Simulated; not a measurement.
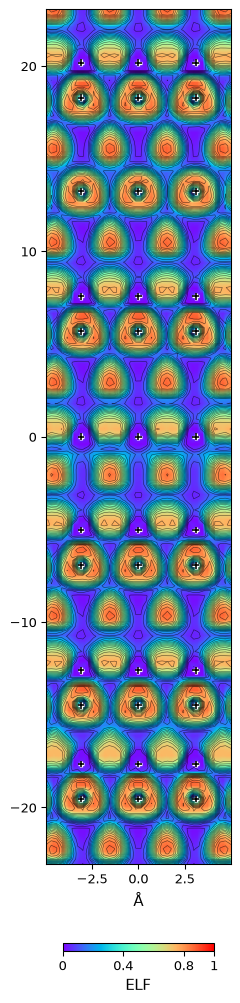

The electron localisation function on a plane through atoms (crosses mark nuclei in the plane).

These are results of an electronic-structure code, DFT r2SCAN, scalar-relativistic, plane waves, PAW, not measurements.

Candidates:
A. BaSn, a = 5.37 Å, b = 12.64 Å, c = 4.71 Å, α = 90.00°, β = 90.00°, γ = 90.00°. Space group Cmcm.
B. N, a = 5.74 Å, b = 5.74 Å, c = 5.74 Å, α = 90.00°, β = 90.00°, γ = 90.00°. Space group P2₁3; changed on purpose from its base cell (volume × 1.10, shape and atoms relaxed); spin-polarised.
C. AlN, a = 3.09 Å, b = 3.09 Å, c = 45.39 Å, α = 90.00°, β = 90.00°, γ = 120.00°. Space group R3m; a cell that goes back to a database of computed crystals (as listed there, or changed since), not necessarily the ambient phase; not relaxed (largest force 0.8 eV/Å); computed pressure about −2 GPa in this cell.

Q: Which system is this?

A: Candidate C: AlN on the (100) plane of the conventional cell, which holds Al and N. Al–N (1.89 Å): the ELF peaks at about 0.90 in the valence shell of N, 0.7 Å from its nucleus, and is about 0.85 at the midpoint.

Wall-clock times: r2SCAN single point (12 atoms), 19 s on 2 threads of Arm Neoverse V2; r2SCAN relaxation (4 atoms), 67 s on one thread of Arm Neoverse V2; r2SCAN cell relaxation (4 atoms), 4.2 min on one thread of Arm Neoverse V1. This isn't a like-for-like benchmark. The hosts were shared, so the times are rough. The program was a development build.
